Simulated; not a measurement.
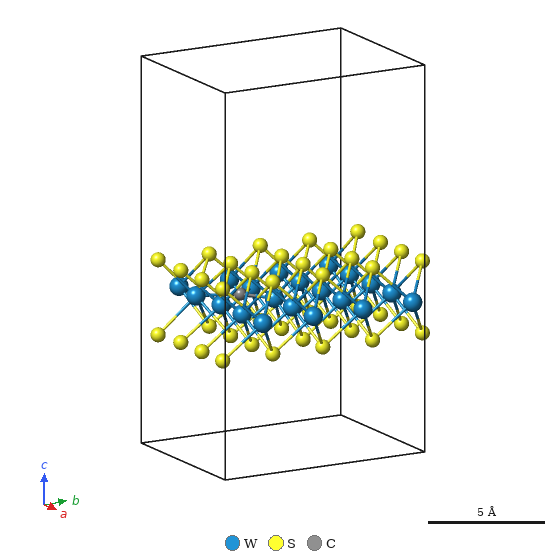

Drawn in the ball-and-stick manner and seen slightly off an axis. The lines enclose the supercell; boundary atoms appear with their images. The host is WS2, in a cell of 48 sites, and the cell carries a charge of +1.

**What kind of defect was put in?**

An interstitial carbon atom. It is bonded to three W in a trigonal planar arrangement at about 2.0 Å. Some metal-metal contacts may not be counted.

Theory: DFT PBE+D3(BJ), scalar-relativistic, plane waves, PAW. Numerical settings: 420 eV cutoff, a 2×2×2 grid in reciprocal space, Gaussian smearing of 0.01 eV, collinear spins.

**Does the calculation give a net moment?**

Yes, a net moment of 1.0 μB per cell in this solution.

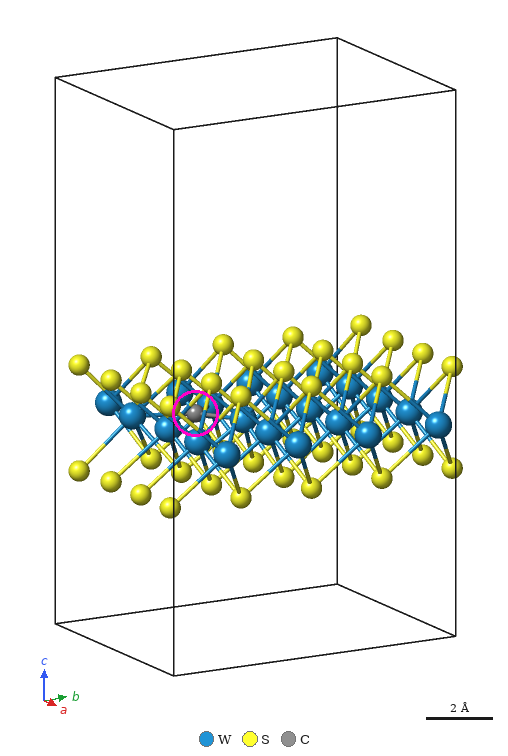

The same cell with a ring at the defect's site.

The atoms were relaxed in the host's cell with the program, DFT PBE+D3(BJ), scalar-relativistic, plane waves, PAW.

Time and hardware: the PBE+D3(BJ) relaxation behind this (49 atoms in its input) took 9.5 min of wall time on 4 threads of Arm Neoverse V2, with a peak memory of 8.2 GiB. The machine was shared, and the program was a development build.
